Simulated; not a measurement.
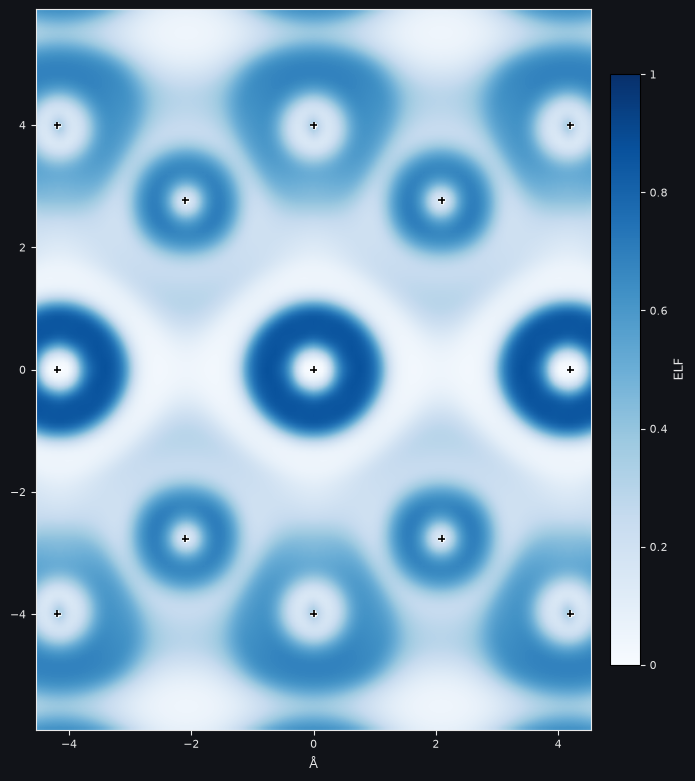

The ELF on a plane through atoms (crosses mark nuclei in the plane).

All numbers below come from DFT PBE, scalar-relativistic, plane waves, PAW.

Candidates:
A. Ga8CuP8 (cell charge +1, with a compensating background) (cell with a defect), a = 7.79 Å, b = 7.79 Å, c = 7.79 Å, α = 60.00°, β = 60.00°, γ = 60.00°. Computed without spin polarisation.
B. Be14BC8 (cell with a defect), a = 6.12 Å, b = 6.12 Å, c = 6.12 Å, α = 60.00°, β = 60.00°, γ = 60.00°. Spin-polarised.
C. SrAs2Ru2, a = 4.19 Å, b = 4.19 Å, c = 11.08 Å, α = 90.00°, β = 90.00°, γ = 90.00°. Space group I4/mmm; a structure from a database of computed crystals, not necessarily the ambient phase; changed on purpose from its base cell (volume × 0.97, shape and atoms relaxed); computed without spin polarisation.

**Which candidate gave the map?**

Candidate C: SrAs2Ru2 on the (010) plane of the conventional cell, which holds Sr, As and Ru. As–Ru (2.43 Å): the ELF is about 0.40 at the midpoint. Sr–Ru (3.47 Å): the ELF is about 0.15 at the midpoint: no shared electron pair shows on this line.

Wall time of the runs: PBE relaxation (2 runs, 17 to 23 atoms), 32 s to 2.3 min each on 4 threads; PBE fixed-volume relaxation (5 atoms), 2.1 min on 2 threads. They ran on Arm Neoverse V1. Each time covers all that its run computed. The hosts were shared, and the program was a development build.
